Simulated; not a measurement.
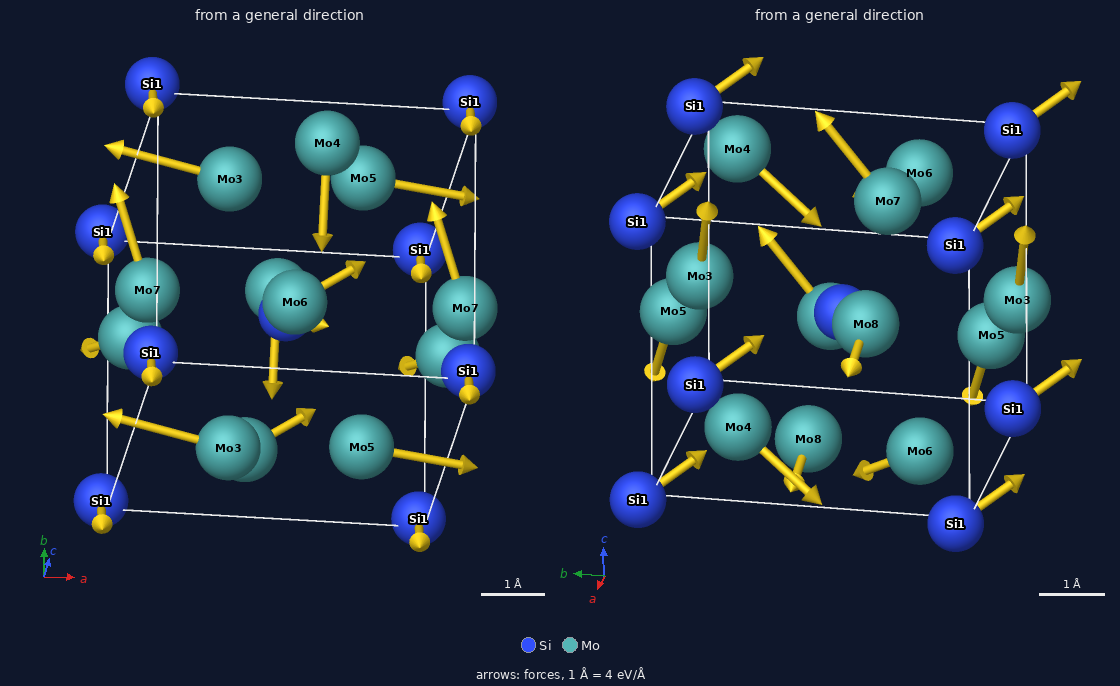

Structure drawing (spheres-only), viewed from two general directions. The parallelepiped is the simulation cell. The arrows are the computed forces on the atoms.

System: SiMo$_{3}$. Method used: unnamed code, DFT PBEsol, scalar-relativistic, plane waves, PAW. It ran with a basis cut at 420 eV, 8×8×8 k-mesh, Gaussian smearing of 0.15 eV, no spin polarisation.

Do the forces show a relaxed structure?

Answer. No. The atoms still feel forces of up to about 6.6 eV/Å, far above a usual threshold of 0.01 to 0.03 eV/Å.

It derives from a structure as deposited in the Crystallography Open Database. The cell was then strained or its atoms displaced on purpose. A calculation with the program used it as input.

Run time: the PBEsol single point behind this (8 atoms in its input) took 84 s of wall time on 2 threads of Intel Xeon Platinum 8488C (Sapphire Rapids), with a peak memory of 1.3 GiB. The host was shared, so the time is rough. The program was a development build.
